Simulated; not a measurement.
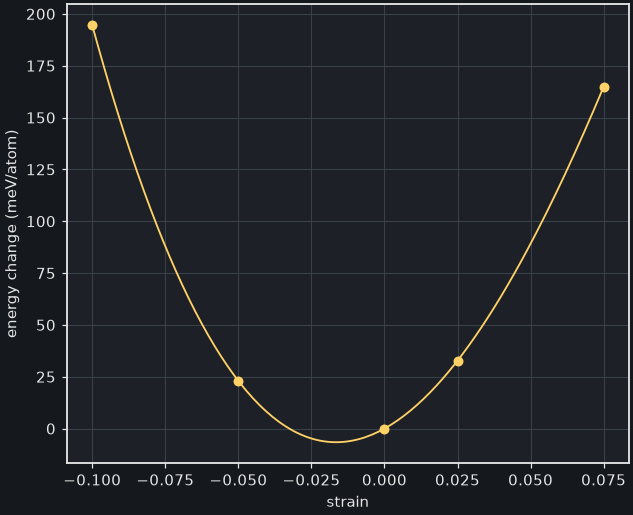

The figure shows the energy change against strain for Mo, space group Im-3m (No. 229).

Starting cell:
```yaml
crystal:
  lattice:
    - [-1.57100, 1.57100, 1.57100]
    - [1.57100, -1.57100, 1.57100]
    - [1.57100, 1.57100, -1.57100]
  atoms:
    - { symbol: Mo, position: [0.00000, 0.00000, 0.00000] }
```

Computed with an electronic-structure code: homogeneous strain of a crystal along one Voigt pattern with engineering shear, fractional coordinates fixed, by plane-wave density functional theory with PAW datasets, free energies less that of the undisturbed cell, pressure positive in compression; scalar-relativistic. Level: LDA, no spin polarisation.

```
       setting                                                          value
   wave cutoff                                                         420 eV
        k mesh                                                       22×22×22
   occupations                                                       Gaussian
smearing width                                                        0.15 eV
       k shift                                         (0, 0, 0) (mesh steps)
         start                                                       as given
strain pattern  (0, 0, 1, 0, 0, 0) (xx yy zz yz xz xy with engineering shear)
```

From this curve and the settings, what does the calculation give for the tensile stress summed over the strain pattern and pressure at the same points?

The tensile stress summed over the strain pattern rises from −52.8 GPa at strain −0.100 to 34.8 GPa at 0.075, and changes sign near −0.015. The pressure falls from 27.5 GPa at strain −0.100 to −23.4 GPa at 0.075, and changes sign near −0.027.

```
strain  tensile stress summed over the strain pattern (GPa)  pressure (GPa)
-0.100                                                -52.8            27.5
-0.050                                                -19.0             7.1
 0.000                                                  8.1            -8.1
 0.025                                                 18.7           -14.0
 0.075                                                 34.8           -23.4
```

Note: reference crystal is not relaxed.

Run times: 5 of the runs behind this (LDA single point) needed 2.4 to 6.8 s of wall time each (median 6.2 s), on one thread (processor not recorded). The program was a development build.
